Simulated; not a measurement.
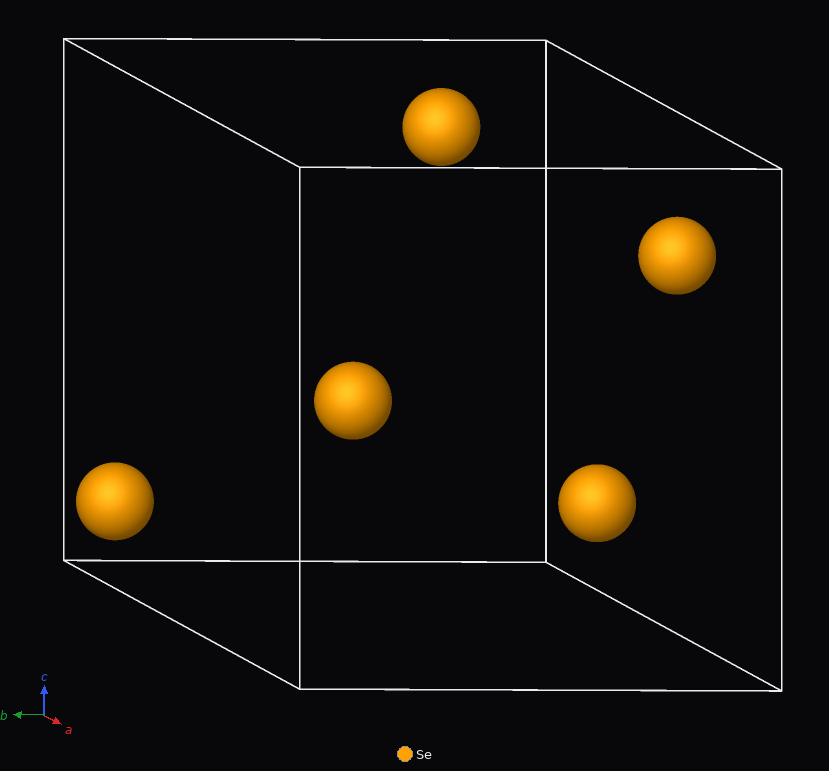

Structure drawing (ball-and-stick), viewed from a general direction. The conventional unit cell is drawn as a box. Cell: a = 4.355 Å, b = 4.355 Å, c = 4.949 Å, α = 90.00°, β = 90.00°, γ = 120.00°.

- The element is selenium.
- The atoms follow space group P3_221 (No. 154); the Bravais lattice is primitive hexagonal.
- The cell holds three atoms.
- Each Se has two Se in a bent arrangement at about 2.3 Å.
- The bonds build Se chains along [001].

Starting structure: a structure as deposited in the Crystallography Open Database. Earlier steps of the study may have refined or changed the cell and positions. It went into a calculation with the program.

At this level of theory the cell isn't at rest (compressed, at 6 GPa and force components up to 1.1 eV/Å), so its distances can differ from those at equilibrium, the more so the softer the solid.

Timing: the run behind this (3 atoms in its input) took 52 s on one thread (processor not recorded). The program was a development build.
